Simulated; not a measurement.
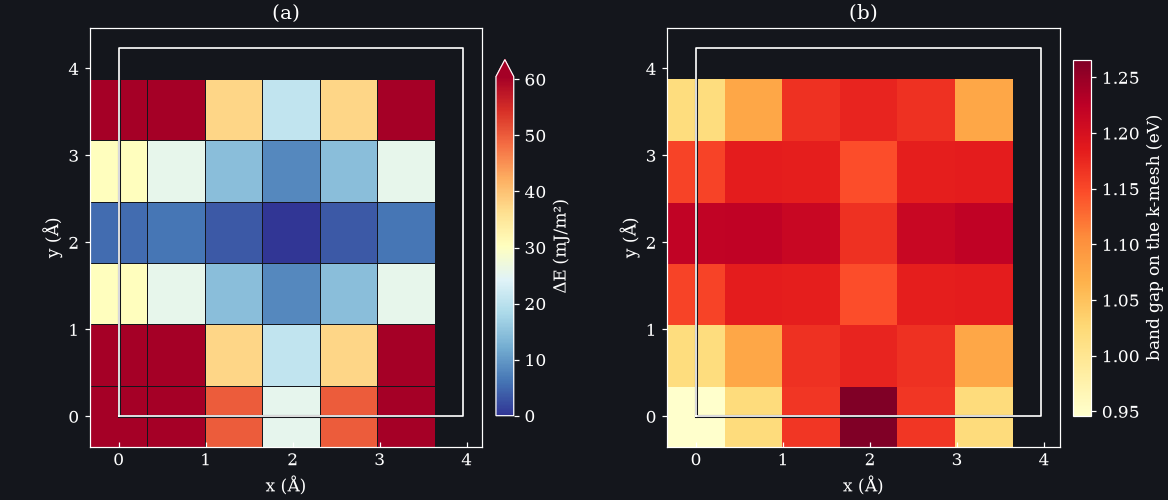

A bilayer of two GeSe sheets (8 atoms in the cell). 
- The upper layer of a bilayer is slid over the lower one; relaxed at each slide: nothing; the origin of the map has Se6 above Se3; the distance between the facing planes is held at 3.31 Å.
- Places are given modulo a cell vector. The map is drawn in real space over the plane of the slide.
- The scan uses a 6 × 6 grid; 16 points were computed and 20 follow by symmetry.
- Energies: mJ/m², counted from the lowest grid point.
- At a held distance the lowest stacking need not be the one that binds best once the distance relaxes.
- Theory: DFT PBE+D3(BJ), scalar-relativistic, plane waves, PAW. Settings: cutoff 420 eV, k-mesh 7×6×1, gaussian smearing 0.05 eV, no spin polarisation.

Panel (a) is the energy and panel (b) the computed band gap on the k-mesh on the same grid.

In the figure: one coloured cell a grid point, the outline of one cell of the plane, one colour for all values above the top of the scale.

How does the band gap on the k-mesh vary over the map, and what is it at the lowest grid point?

It runs from 0.95 eV at (0/6, 0/6) of the cell vectors to 1.27 eV at (3/6, 0/6) of the cell vectors. At the lowest grid point, (3/6, 3/6) of the cell vectors, it is 1.17 eV.

| second ↓, first → | 0/6 | 1/6 | 2/6 | 3/6 | 4/6 | 5/6 |
| --- | --- | --- | --- | --- | --- | --- |
| 5/6 | 1.02 | 1.08 | 1.17 | 1.18 | 1.17 | 1.08 |
| 4/6 | 1.15 | 1.18 | 1.18 | 1.15 | 1.18 | 1.18 |
| 3/6 | 1.22 | 1.22 | 1.21 | 1.17 | 1.21 | 1.22 |
| 2/6 | 1.15 | 1.18 | 1.18 | 1.15 | 1.18 | 1.18 |
| 1/6 | 1.02 | 1.08 | 1.17 | 1.18 | 1.17 | 1.08 |
| 0/6 | 0.95 | 1.02 | 1.16 | 1.27 | 1.16 | 1.02 |

PAW datasets: the set soft_1.

Run time: the run behind this (8 atoms in its input) took 9.2 min of wall time on 2 threads of Arm Neoverse V2. Command: `dft run input.yaml --threads 2 --pin off --max-ram 6144MiB --backend cpu --events-out ev --progress --plain --runs-dir out`. The host was shared with other jobs. The program was a development build.
